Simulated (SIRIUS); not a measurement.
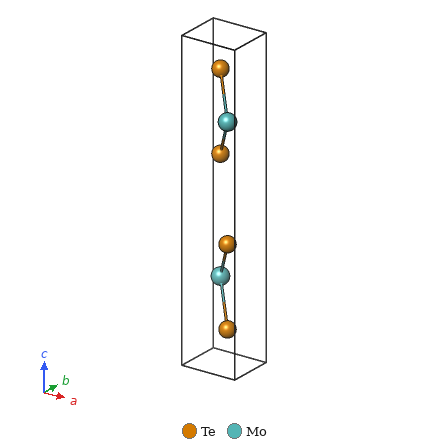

System: Te₂Mo, space group P6_3/mmc (No. 194). The picture shows the conventional cell.

Starting cell:
```
CELL_PARAMETERS angstrom
3.51820 0.00000 0.00000
-1.75910 3.04685 0.00000
0.00000 0.00000 13.97360
ATOMIC_POSITIONS crystal
Te 0.66667 0.33333 0.37900
Te 0.33333 0.66667 0.87900
Te 0.66667 0.33333 0.12100
Te 0.33333 0.66667 0.62100
Mo 0.66667 0.33333 0.75000
Mo 0.33333 0.66667 0.25000
```

Method: all-electron LAPW DFT, no spin polarisation; energies at scaled volumes of the given cell, shape and fractions fixed, counted from the fit's minimum, third-order Birch-Murnaghan fit (SIRIUS 7.12.0). Level: PBE.

k mesh 9×9×2; occupations Fermi–Dirac; smearing width 0.05 eV; potentials all electron FP LAPW; program settings basis apw+lo standard, gk cutoff 3.56 1/bohr, pw cutoff 20 1/bohr.

Predict the energy against volume. The volume takes the values 23.47, 23.97, 24.47, 24.96, 25.46, 25.96, 26.46 Å³/atom.

A third-order Birch–Murnaghan fit gives V0 = 25.70 Å³/atom, B0 = 93.1 GPa and B′ = 4.6. The energy is 66.95 meV/atom at volume 23.47 Å³/atom and 6.22 meV/atom at 26.46 Å³/atom; the lowest computed point is at volume 25.46 Å³/atom (0.64 meV/atom).

```csv
volume (Å³/atom),energy (meV/atom)
23.47,66.95
23.97,38.75
24.47,18.97
24.96,6.53
25.46,0.64
25.96,0.72
26.46,6.22
```

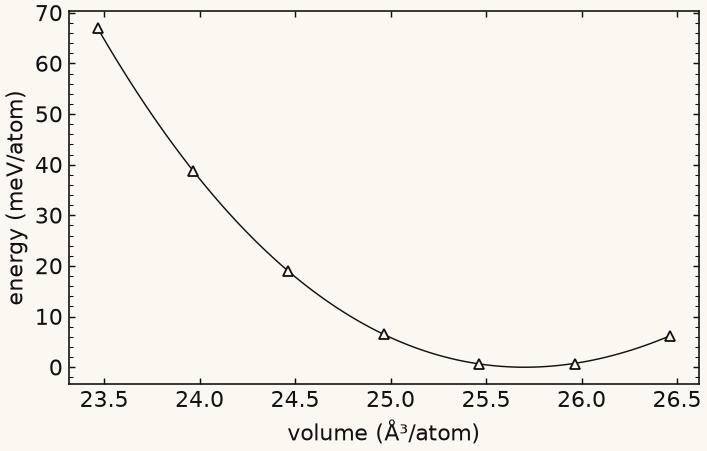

Keep in mind: the atomic fractions, and in a volume scan the shape, are frozen while scaling, which makes layered, chain and framework solids too stiff.

Cost: the PBE equation of state behind this (6 atoms in its input) took 44 min of wall time on 2 threads of Arm Neoverse V2. The host was shared with other jobs, which can slow a run.
